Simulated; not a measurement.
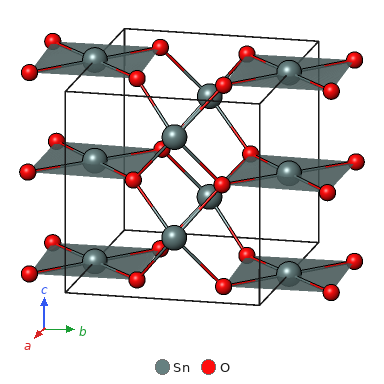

System: Sn₃O₄, space group P2/c (No. 13). The picture shows the conventional cell.

The cell holds 14 atoms.

How it was computed, with an electronic-structure code: volume and cell lengths of one structure relaxed by several density functionals; plane waves with PAW datasets, Γ-centred k mesh. All runs: no spin polarisation.

occupations Gaussian; smearing width 0.1 eV.

The space group named is that of the starting cell.

Predict the volume by functional. The cases: PBE+D3(BJ); PBE; LDA.

LDA gives 17.16 Å³/atom, PBE+D3(BJ) 17.95 Å³/atom and PBE 18.32 Å³/atom.

| functional | volume (Å³/atom) |
| --- | --- |
| PBE+D3(BJ) | 17.95 |
| PBE | 18.32 |
| LDA | 17.16 |

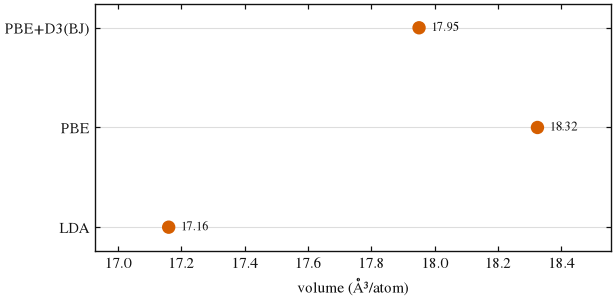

Run times: 3 of the runs behind this (inputs of 14 atoms) took 4.4 to 5.6 min of wall time each, on 4 threads of Arm Neoverse V1. The hosts were shared with other jobs. The program was a development build.
